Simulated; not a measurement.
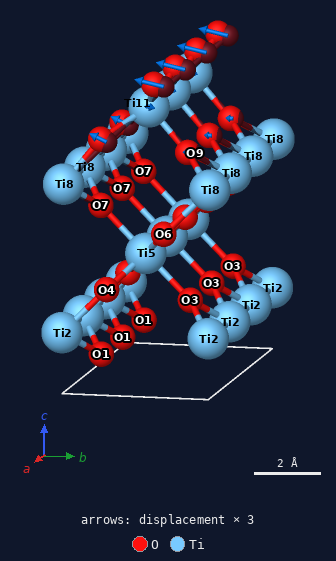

A constrained relaxation of a slab of composition TiO2 (cut from the P4_2/mnm phase). The starting structure is drawn faded, the final one solid; blue arrows show the displacements, 3 times their true length.

Style: ball-and-stick. Shown: the 3 × 1 repeat of the cell, outlined in the plane, without the vacuum, slightly off an axis.

Case: clean slab, lower half held. The slab is the (1 0 0) face of TiO2. 6 atoms are held fixed.

Computed with DFT PBEsol, scalar-relativistic, plane waves, PAW. (plane-wave cutoff 420 eV; k-point mesh 9 × 6 × 1; occupations gaussian; smearing width 0.05 eV; no spin polarisation; dipole correction; atoms relaxed in a fixed cell; force threshold 0.03 eV/Å; at most 70 steps)

Question: Atoms of which element are displaced furthest, and by how much?

Answer: Oxygen: up to 0.32 Å, against 0.10 Å for titanium.

Question: What happened in the run?

Answer: The largest move is that of an O atom, 0.32 Å at 78° to the normal (+c side). By element the largest moves are O 0.32 Å, Ti 0.10 Å. The cell doesn't change. Some distances before and after: O–Ti 1.977 → 1.832 Å, O–Ti 1.977 → 1.857 Å, O–Ti 1.942 → 1.834 Å, O–Ti 1.942 → 2.046 Å. Bond angles that change, for instance: Ti–O–Ti 98.3° → 106.5°, Ti–O–Ti 98.3° → 91.8°, Ti–O–Ti 98.3° → 95.0°. After 6 accepted moves (7 points after the start) the energy has fallen by 0.669 eV per cell of the calculation. Largest force component left free by the constraints: 3.8 eV/Å at the start, 0.0079 eV/Å at the end. 1 step only repeated the SCF at the same geometry.

Run time: a run of the PBEsol relaxation behind this (12 atoms in its input) needed 3 min (wall time) on 2 threads of Arm Neoverse V2, with a peak memory of 0.72 GiB. The command was `dft run input.yaml --threads 2 --pin off --max-ram 5120MiB --backend cpu --events-out ev --progress --plain --runs-dir out`. The host was shared, and the program was a development build.
